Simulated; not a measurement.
System: EuCd$_{2}$P$_{2}$, space group P-3m1 (No. 164), 5 atoms in the cell, EuCd2P2 type.

```cif
data_structure
_symmetry_space_group_name_H-M 'P-3m1'
_symmetry_Int_Tables_number 164
_cell_length_a 4.3609
_cell_length_b 4.3609
_cell_length_c 7.0892
_cell_angle_alpha 90.000
_cell_angle_beta 90.000
_cell_angle_gamma 120.000
_cell_volume 116.76
loop_
_atom_site_label
_atom_site_type_symbol
_atom_site_symmetry_multiplicity
_atom_site_Wyckoff_symbol
_atom_site_fract_x
_atom_site_fract_y
_atom_site_fract_z
_atom_site_occupancy
Cd1 Cd 2 d 0.66667 0.33333 0.36079 1
Eu1 Eu 1 a 0.00000 0.00000 0.00000 1
P1 P 2 d 0.66667 0.33333 0.75641 1
```

Level of theory: DFT PBEsol, scalar-relativistic, plane waves, PAW, spin-polarised, 8×8×4 k mesh, 420 eV cutoff.

How will the Eu f shell be filled?

Counting eigenvalues over 0.6 as filled, Eu has 7 filled f states (f⁷), 7 up and 0 down; the eigenvalues sum to 6.9.

Spin-orbit coupling is left out, which matters for Eu. Open shells can settle in several states, and this one need not be the lowest.

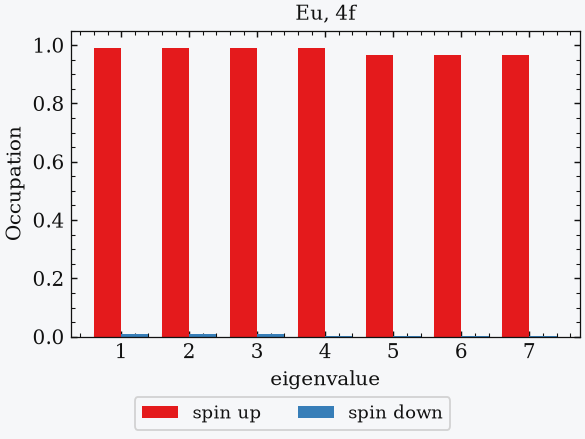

Eigenvalues of the local occupation matrix of the f shell (Löwdin-orthogonalised atomic projectors).

Run time: the PBEsol single point behind this (5 atoms in its input) took 7.4 s of wall time on 4 threads of Arm Neoverse V1, with a peak memory of 0.64 GiB. Command: `dft run input.yaml --threads 4 --pin off --max-ram 7168MiB --backend cpu --events-out ev --progress --plain --runs-dir out`. The host was shared, so the time is rough. The program was a development build.
